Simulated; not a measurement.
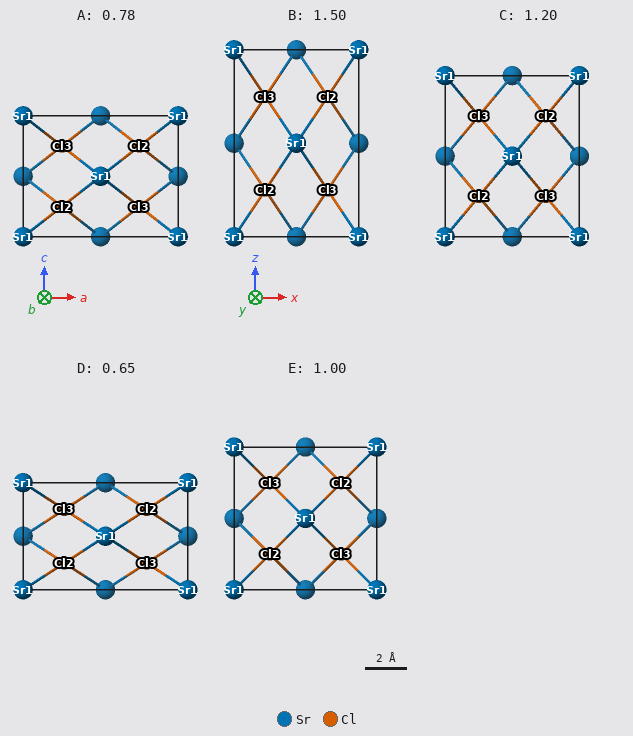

A crystal of SrCl₂ (Fm-3m): the ratio of the cell's length along z to its lengths across, counted as 1 for the reference, is changed at fixed volume (a tetragonal or Bain path), with the atoms kept at their fractional coordinates. x, y and z are the Cartesian axes of the input. A ball-and-stick model of the conventional cell (4 times the calculation's cell), seen along the b axis. Lengths and directions refer to the drawn axes.

Computed with an electronic-structure code, DFT r2SCAN, scalar-relativistic, plane waves, PAW. (plane-wave cutoff 500 eV; k-point mesh 6 × 6 × 6; occupations gaussian; smearing width 0.05 eV; no spin polarisation). Energies (free energies at the smearing named) are counted from the cell as listed in its source, which wasn't relaxed.

Q: Rank the frames from lowest to highest energy.

A: Lowest first: E (the relative ratio 1.00, 0 meV/atom), C (the relative ratio 1.20, 108 meV/atom), A (the relative ratio 0.78, 236 meV/atom), B (the relative ratio 1.50, 599 meV/atom), D (the relative ratio 0.65, 885 meV/atom). Over the whole scan: the lowest computed point lies at the relative ratio 1.00 (0 meV/atom). At the ends of the scan the energy is 885 meV/atom (0.65) and 599 meV/atom (1.50). The distortion takes the space group from Fm-3m to I4/mmm. At the relative ratio 1.50 the cell of the drawing goes a 6.971 → 6.090 Å, b 6.971 → 6.090 Å, c 6.971 → 9.135 Å.

Time and hardware: 13 of the runs behind this (r2SCAN single point; inputs of 3 atoms) took 4.5 to 8 s of wall time each (median 7.5 s), on one thread of Arm Neoverse V1. Launch command: `dft run input.yaml --threads 1 --pin off --max-ram 2560MiB --backend cpu --events-out ev --progress --plain --runs-dir out`. The hosts were shared, so the times are rough. The program was a development build.
